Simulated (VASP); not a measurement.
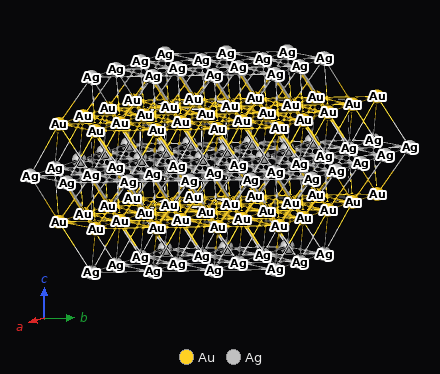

The compound is AgAu (space group P-6m2, No. 187), taken as a cell listed in the Materials Project, as set up for an electronic-structure calculation.

Bonds are taken as Ag–Ag below 3.3 Å, Ag–Au below 3.3 Å and Au–Au below 3.3 Å. Simplification: prune 0- and 1-connected atoms, fold 2-connected ones into links.

### What kind of net remains, and which atoms are its nodes?

A uninodal 12-connected, three-periodic net: Au and Ag are 12-connected nodes.

### Name the underlying net.

It is the hcp net, known from hexagonal close packing.

### Is the net interpenetrated?

It is a single net, without interpenetration.

### Give the first four terms of the coordination sequence (nodes one, two, three … edges away).

Au and Ag: 12, 44, 96, 170.

The simplified net, drawn on the atoms' positions. Nodes are coloured by element. Edges to nodes outside the piece are drawn as stubs.

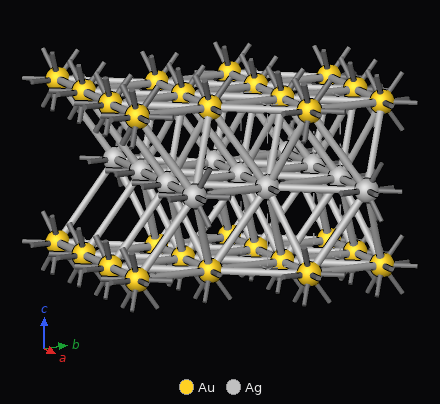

Time and hardware: the PBEsol single point behind this (2 atoms in its input) needed 20 s of wall time on one MPI rank of Intel Xeon Platinum 8259CL (Skylake/Cascade Lake). The command was `mpirun -np 1 vasp_std > vasp.out`. The host was shared, so the time is rough.
